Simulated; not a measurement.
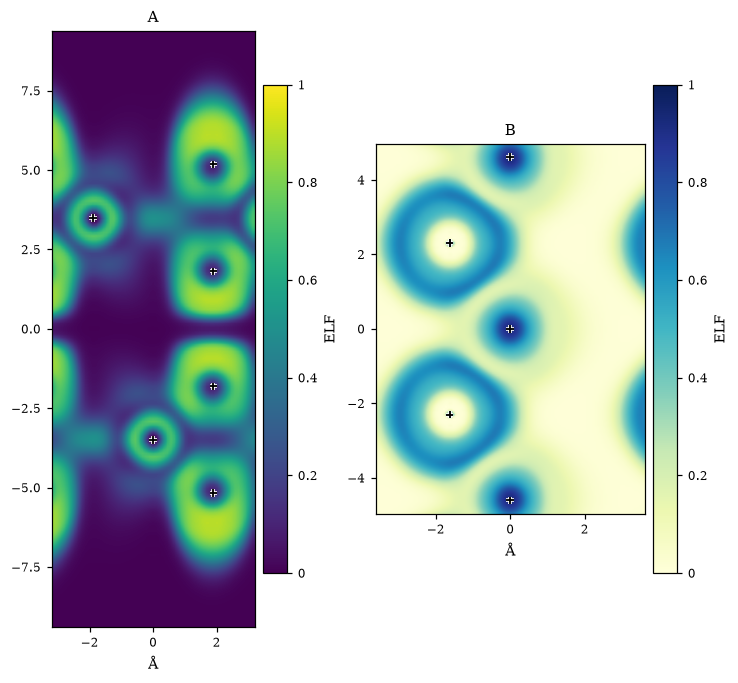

The electron localisation function of 2 systems, each on a plane through atoms (crosses mark nuclei in the plane).

The calculation used DFT PBE+D3(BJ), scalar-relativistic, plane waves, PAW.

System 1: CdTe, the (101) plane of the conventional cell. Space group F-43m.

System 2: WSe2 (slab), the (110) plane of the calculation cell, a cut from vacuum to vacuum. 

Question: Which map belongs to which system?

Answer: Panel A is system 2, WSe2: the plane holds W and Se. W–Se (2.54 Å): the ELF is about 0.55 at the midpoint. Panel B is system 1, CdTe: the plane holds Cd and Te. Cd–Te (2.82 Å): the ELF is about 0.50 at the midpoint.

Cost: of two timed runs behind this, the shorter needed 6.5 s of wall time and the longer 1.8 min, on 2 to 4 threads of Arm Neoverse V1 or Arm Neoverse V2. Shared hosts; development build.
